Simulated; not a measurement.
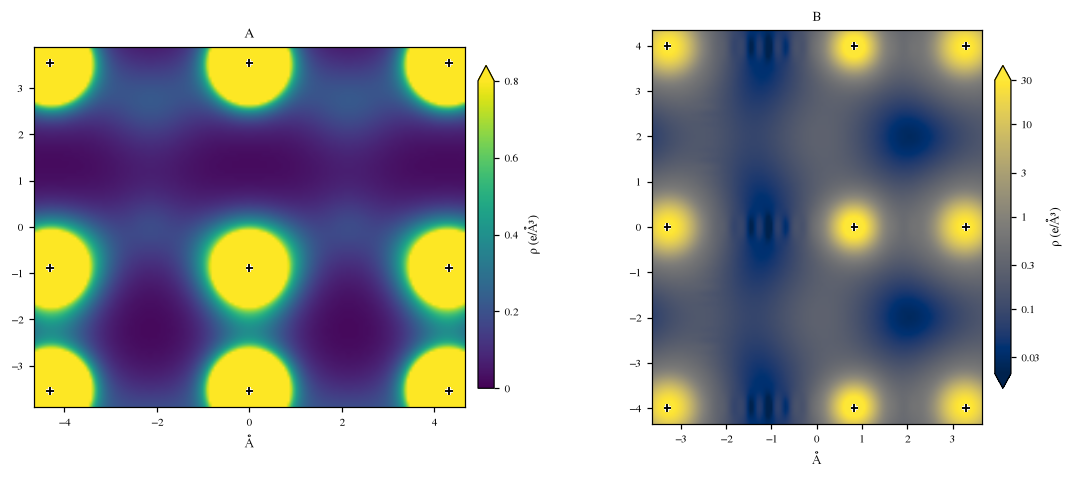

The valence charge density (pseudo) of 2 systems, each on a plane through atoms (crosses mark nuclei in the plane).

All numbers below come from an electronic-structure code, Kohn-Sham DFT of a periodic cell, PBE, built-in PAW.

System 1: GaAs, the (11̄0) plane of the conventional cell. Space group P6₃mc; a structure from a database of computed crystals, not necessarily the ambient phase; computed pressure about 3 GPa in this cell.

```yaml
crystal:
  lattice:
    - [3.99359, 0.00000, 0.00000]
    - [-1.99680, 3.45855, 0.00000]
    - [0.00000, 0.00000, 6.58611]
  atoms:
    - { symbol: As, position: [0.66667, 0.33333, 0.87402] }
    - { symbol: As, position: [0.33333, 0.66667, 0.37402] }
    - { symbol: Ga, position: [0.66667, 0.33333, 0.49998] }
    - { symbol: Ga, position: [0.33333, 0.66667, 0.99998] }
```

System 2: InAs, the (010) plane of the conventional cell. Space group P6₃mc; a structure from a database of computed crystals, not necessarily the ambient phase.

```cif
data_structure
_symmetry_space_group_name_H-M 'P 1'
_symmetry_Int_Tables_number 1
_cell_length_a 4.3114
_cell_length_b 4.3114
_cell_length_c 7.0888
_cell_angle_alpha 90.000
_cell_angle_beta 90.000
_cell_angle_gamma 120.000
_cell_volume 114.11
loop_
_atom_site_label
_atom_site_type_symbol
_atom_site_fract_x
_atom_site_fract_y
_atom_site_fract_z
_atom_site_occupancy
In1 In 0.33333 0.66667 0.00059 1
In2 In 0.66667 0.33333 0.50059 1
As1 As 0.33333 0.66667 0.37491 1
As2 As 0.66667 0.33333 0.87491 1
```

> Which map belongs to which system?

Panel A is system 2, InAs: the plane holds In and As. In–As (2.65 Å): the density is about 0.4 e/Å³ at the midpoint. Panel B is system 1, GaAs: the plane holds As and Ga. Ga–As (2.46 Å): ρ is about 0.5 e/Å³ halfway, with its minimum of 0.43 e/Å³ about 1.1 Å from Ga.

Timing: of two timed runs behind this (PBE single point; inputs of 4 atoms), the shorter needed 8.6 s of wall time and the longer 9.3 s, on 2 threads of Intel Xeon at 2.5 GHz (Skylake/Cascade Lake). Launch command: `dft run input.yaml --threads 2 --pin off --max-ram 5632MiB --backend cpu --events-out ev --progress --plain --runs-dir out`. The hosts were shared, and the program was a development build.
